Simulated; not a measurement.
## LiCl: one change and its effect

System: LiCl (P6₃mc, 4 atoms in the cell).
Method of the first run: DFT, PBEsol, plane waves, PAW, no spin polarisation.

The structure derives from a Materials Project entry. The geometry comes from this level: PBE. Text and figures count atoms from 1; the logs count them from 0 in places.

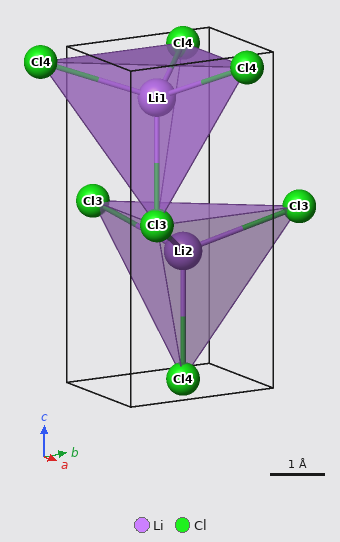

**Figure 1.** The input geometry (polyhedral view of the cell of the calculation, seen slightly off an axis; polyhedra are completed across the faces of the cell; atoms are numbered from 1 in the order of the input).

### Input, the first run
```yaml
crystal:
  lattice:
    - [3.9253848209, 0.0, 0.0]
    - [-1.9626924105, 3.3994829745, 0.0]
    - [0.0, 0.0, 6.2893894695]
  atoms:
    - { symbol: Li, position: [0.6666666667, 0.3333333333, 0.8777889948] }
    - { symbol: Li, position: [0.3333333333, 0.6666666667, 0.3777889948] }
    - { symbol: Cl, position: [0.6666666667, 0.3333333333, 0.4972120052] }
    - { symbol: Cl, position: [0.3333333333, 0.6666666667, 0.9972120052] }
kpoints:
  mp_grid: { grid: [12, 12, 4] }
hamiltonian:
  xc: pbesol
scf:
  occupations: { method: fermi_dirac, width: 0.02 }
relax:
  f_tol: 0.005
  cell: {}
```

Launched with:
```bash
dft run input.yaml --threads 2 --pin off --max-ram 2211MiB --backend cpu --events-out ev --progress --plain --runs-dir out
```

Hardware: 2 threads of Arm Neoverse V1, 24 GiB of memory available, shared host.

### Output, shortened to warnings, some set-up lines, iterations and results (the first run)
```
Basis set: ecut = 420 eV, 1677 PW (Γ), exchange–correlation on 54×54×90 points (8 copies of the dense FFT grid, shifted against one another)
Symmetry: 12 space group operations
k-points: 57 of 576 (time reversal used)
Initial density: superposition of atomic densities (neutral atoms: chi_scale 0, normalization atom), corrected by the library's trained network
[...]
SCF iter   1: F=—  HF=-2534.897952 eV  |F-HF|=—  |Δ(HF+E_count)|=         —  Δρ=3.05e-3  dr2=1.08e-2  ethr=1.77e-3  ⟨swp⟩=6.6  Hψ=4484  notcnv=0
SCF iter   2: F=—  HF=-2534.894037 eV  |F-HF|=—  |Δ(HF+E_count)|=   3.91e-3  Δρ=1.19e-3  dr2=1.49e-3  ethr=5.40e-5  ⟨swp⟩=3.0  Hψ=1927  notcnv=0
SCF iter   3: F=—  HF=-2534.893722 eV  |F-HF|=—  |Δ(HF+E_count)|=   3.14e-4  Δρ=3.05e-4  dr2=7.33e-5  ethr=7.46e-6  ⟨swp⟩=2.0  Hψ=1579  notcnv=0
SCF iter   4: F=—  HF=-2534.893788 eV  |F-HF|=—  |Δ(HF+E_count)|=   6.55e-5  Δρ=4.95e-5  dr2=3.40e-6  ethr=3.66e-7  ⟨swp⟩=2.5  Hψ=1099  notcnv=0
SCF iter   5: F=—  HF=-2534.893796 eV  |F-HF|=—  |Δ(HF+E_count)|=   8.08e-6  Δρ=1.14e-5  dr2=1.32e-7  ethr=1.70e-8  ⟨swp⟩=2.0  Hψ=1253  notcnv=0
[... 18 lines ...]
SCF iter   3: F=—  HF=-2534.904040 eV  |F-HF|=—  |Δ(HF+E_count)|=   3.12e-8  Δρ=1.11e-6  dr2=1.09e-9  ethr=4.27e-11  ⟨swp⟩=2.0  Hψ=1190  notcnv=0
SCF iter   4: F=—  HF=-2534.904040 eV  |F-HF|=—  |Δ(HF+E_count)|=   2.22e-9  Δρ=3.87e-7  dr2=1.59e-10  ethr=5.43e-12  ⟨swp⟩=2.4  Hψ=1178  notcnv=0
SCF iter   5: F=-2534.904040 eV  HF=-2534.904040 eV  |F-HF|=1.18e-11  |Δ(HF+E_count)|=  5.60e-10  Δρ=8.01e-8  dr2=7.31e-12  ethr=1.00e-12  ⟨swp⟩=4.1  Hψ=2625  notcnv=0
SCF 4 converged in 5 iterations: F = -2534.904040 eV  dr2 = 7.31e-12
relax step   4: F+E_penalty+E_count = -2534.90404010 eV  Δ(F+E_penalty+E_count) = +4.994e-5 eV  max|allowed force component| = 2.314e-3 eV/Å  Δτ_max = 0.0000 Å  P = +0.037 …
basis re-selected at this cell: Δ(F+E_penalty+E_count) = +4.994e-5 eV, ΔP = -0.000 GPa vs the last step (what re-selecting the basis moved, of the pressure what is left beyond the Pulay correction that the steps carried, after the strain that the cell walked since its last selection, with what the …
SCF converged after 5 iterations
Free energy (F): -2534.904040 eV
Harris-Foulkes:  -2534.904040 eV  (|F-HF|=1.18e-11)
Internal energy: -2534.904040 eV  (E = F + TS)
E sigma→0 (E₀):  -2534.904040 eV
Fermi energy:    2.844031 eV
--- Per-component energies (eV) ---
  E_band       = -232.941272
  E_kinetic    = 366.878314
  E_local      = -787.383611  (includes V_loc(G=0)·N_el)
  E_nonlocal   = -8.212849
  E_hartree    = 242.727576
  E_xc         = -233.938487
  E_vxc        = -271.277884  (∫ρ·V_xc dr)
  E_paw        = -1323.161887  (= ΣΔE_a)
  E_vpaw       = -18.400546  (= ΣTr[D̂ρ^β])
  E_aug_tail   = 0.000206  (compensation charges beyond the density's cutoff)
  E_ewald      = -791.970167
  E_core_change = 0.156864  (= ΣΔE_core)
  E_smearing   = -0.000000  (= −TS)
  E_closure    = 0.000000  (closes the sum)
  Σ components = -2534.904040   (vs F -2534.904040, Δ=0.00e0)
--- Forces (eV/Å), atoms counted from 1 ---
  atom   1  Li    -0.00000000     0.00000000     0.00231268
  atom   2  Li     0.00000000    -0.00000000     0.00231268
  atom   3  Cl     0.00000000    -0.00000000    -0.00231463
  atom   4  Cl    -0.00000000     0.00000000    -0.00231463
  max |Σ_I F_I| component: 3.90e-6 eV/Å
--- Stress (GPa, compression-positive) ---
        0.043540       0.000000      -0.000000
        0.000000       0.043540      -0.000000
       -0.000000      -0.000000       0.024394
  P = ⅓ Tr σ = 0.0372 GPa (0.372 kbar)
--- Relaxed structure (3 steps of the walk, 3 accepted, 1 SCFs on fresh bases) ---
  F+E_penalty+E_count = -2534.90404010 eV   max|allowed force component| = 2.314e-3 eV/Å   (the final SCF, on the basis selected at the relaxed cell)
  cell:  # Å, volume = 80.5009 Å³
    - [3.8790068575772794, 2.8526510892264307e-11, 5.898984750256232e-18]
    - [-1.9395034288133444, 3.359318480101707, -4.064281036495834e-18]
    - [9.451560614308205e-18, -2.0624724759178776e-18, 6.1777304791585825]
  atoms:
    - { symbol: Li, position: [0.6666666666666665, 0.33333333333333326, 0.8785713724955101] }
[...]
```

For the second run the input was changed thus:
```diff
-  xc: pbesol
+  xc: r2scan
```

Predict how the results change.

The total energies belong to different methods, so their difference says nothing on which is more stable or more accurate. The volume per atom goes from 20.13 to 20.44 Å³. The functional changes from PBEsol to r2SCAN. The SCF takes 19 iterations over all geometry steps against 20. The default cutoff goes from 420 to 500 eV with the change. On the same kind of shared host the second run took about 2.3 times as long.

### Output, shortened to warnings, some set-up lines, iterations and results (the second run)
```
Basis set: ecut = 500 eV, 2141 PW (Γ), exchange–correlation on 120×120×192 points (64 copies of the dense FFT grid, shifted against one another)
Symmetry: 12 space group operations
k-points: 57 of 576 (time reversal used)
Initial density: superposition of atomic densities (neutral atoms: chi_scale 0, normalization atom), corrected by the library's trained network
[...]
SCF iter   1: F=—  HF=-2585.532794 eV  |F-HF|=—  |Δ(HF+E_count)|=         —  Δρ=4.01e-3  dr2=7.06e-3  dr2_τ=4.45e-3  ethr=1.77e-3  ⟨swp⟩=6.4  Hψ=4731  notcnv=0
SCF iter   2: F=—  HF=-2585.576063 eV  |F-HF|=—  |Δ(HF+E_count)|=   4.33e-2  Δρ=2.01e-3  dr2=1.65e-3  dr2_τ=6.30e-5  ethr=3.53e-5  ⟨swp⟩=3.0  Hψ=2280  notcnv=0
SCF iter   3: F=—  HF=-2585.576331 eV  |F-HF|=—  |Δ(HF+E_count)|=   2.68e-4  Δρ=3.40e-4  dr2=8.50e-5  dr2_τ=4.24e-6  ethr=8.26e-6  ⟨swp⟩=2.4  Hψ=1349  notcnv=0
SCF iter   4: F=—  HF=-2585.576361 eV  |F-HF|=—  |Δ(HF+E_count)|=   2.97e-5  Δρ=7.10e-5  dr2=3.80e-6  dr2_τ=4.08e-7  ethr=4.25e-7  ⟨swp⟩=2.4  Hψ=1400  notcnv=0
SCF iter   5: F=—  HF=-2585.576363 eV  |F-HF|=—  |Δ(HF+E_count)|=   2.16e-6  Δρ=2.26e-5  dr2=3.53e-7  dr2_τ=1.57e-8  ethr=1.90e-8  ⟨swp⟩=2.0  Hψ=1195  notcnv=0
[... 17 lines ...]
SCF iter   3: F=—  HF=-2585.580737 eV  |F-HF|=—  |Δ(HF+E_count)|=   1.72e-7  Δρ=2.19e-6  dr2=5.44e-9  dr2_τ=8.07e-10  ethr=4.36e-10  ⟨swp⟩=3.0  Hψ=1476  notcnv=0
SCF iter   4: F=—  HF=-2585.580737 eV  |F-HF|=—  |Δ(HF+E_count)|=   5.19e-9  Δρ=6.53e-7  dr2=2.00e-10  dr2_τ=2.80e-11  ethr=2.72e-11  ⟨swp⟩=2.0  Hψ=1139  notcnv=0
SCF iter   5: F=-2585.580737 eV  HF=-2585.580737 eV  |F-HF|=2.27e-12  |Δ(HF+E_count)|=  3.07e-10  Δρ=4.71e-8  dr2=1.80e-12  dr2_τ=2.66e-13  ethr=1.00e-12  ⟨swp⟩=4.0  Hψ=2630  …
SCF 4 converged in 5 iterations: F = -2585.580737 eV  dr2 = 1.80e-12
relax step   4: F+E_penalty+E_count = -2585.58073695 eV  Δ(F+E_penalty+E_count) = +1.538e-4 eV  max|allowed force component| = 3.100e-4 eV/Å  Δτ_max = 0.0000 Å  P = +0.015 …
basis re-selected at this cell: Δ(F+E_penalty+E_count) = +1.538e-4 eV, ΔP = +0.000 GPa vs the last step (what re-selecting the basis moved, of the pressure what is left beyond the Pulay correction that the steps carried, after the strain that the cell walked since its last selection, with what the …
SCF converged after 5 iterations
Free energy (F): -2585.580737 eV
Harris-Foulkes:  -2585.580737 eV  (|F-HF|=2.27e-12)
Internal energy: -2585.580737 eV  (E = F + TS)
E sigma→0 (E₀):  -2585.580737 eV
Fermi energy:    2.778156 eV
--- Per-component energies (eV) ---
  E_band       = -251.595377
  E_kinetic    = 367.084347
  E_local      = -793.364070  (includes V_loc(G=0)·N_el)
  E_nonlocal   = -9.773707
  E_hartree    = 246.208765
  E_xc         = -230.490676
  E_vxc        = -301.467208  (∫ρ·V_xc dr)
  E_paw        = -1377.023347  (= ΣΔE_a)
  E_vpaw       = -22.855089  (= ΣTr[D̂ρ^β])
  E_aug_tail   = -0.000110  (compensation charges beyond the density's cutoff)
  E_vtau       = 16.362948  (kinetic-family band-sum trace: ∫τ·v_τ [+ j·A + Jᵃ·Aᵃ] dr)
  E_ewald      = -787.949125
  E_core_change = -0.272814  (= ΣΔE_core)
  E_smearing   = -0.000000  (= −TS)
  E_closure    = 0.000000  (closes the sum)
  Σ components = -2585.580737   (vs F -2585.580737, Δ=0.00e0)
--- Forces (eV/Å), atoms counted from 1 ---
  atom   1  Li    -0.00000000     0.00000000     0.00054568
  atom   2  Li     0.00000000     0.00000000     0.00054568
  atom   3  Cl     0.00000000     0.00000000    -0.00007431
  atom   4  Cl    -0.00000000     0.00000000    -0.00007431
  max |Σ_I F_I| component: 9.43e-4 eV/Å
--- Stress (GPa, compression-positive) ---
        0.014750      -0.000000      -0.000000
       -0.000000       0.014750      -0.000000
       -0.000000      -0.000000       0.015122
  P = ⅓ Tr σ = 0.0149 GPa (0.149 kbar)
--- Relaxed structure (3 steps of the walk, 3 accepted, 1 SCFs on fresh bases) ---
  F+E_penalty+E_count = -2585.58073695 eV   max|allowed force component| = 3.100e-4 eV/Å   (the final SCF, on the basis selected at the relaxed cell)
  cell:  # Å, volume = 81.7458 Å³
    - [3.89374042125679, 2.8634862072524838e-11, 3.585844104124553e-18]
    - [-1.9468702106531934, 3.3720781205363846, -2.553559548505563e-18]
    - [5.7453654041277814e-18, -1.4072567787390314e-18, 6.225877391888019]
  atoms:
[...]
```

### The two runs side by side

```tsv
quantity	the first run	the second run
outcome	converged	converged
free energy per atom (eV)	−633.7260	−646.3952
pressure (GPa)	0.04	0.01
volume per atom (Å³)	20.13	20.44
largest force (eV/Å)	0.002	0.001
SCF iterations	20	19
irreducible k-points	57	57
wall time (shared host)	10 s	23 s
```
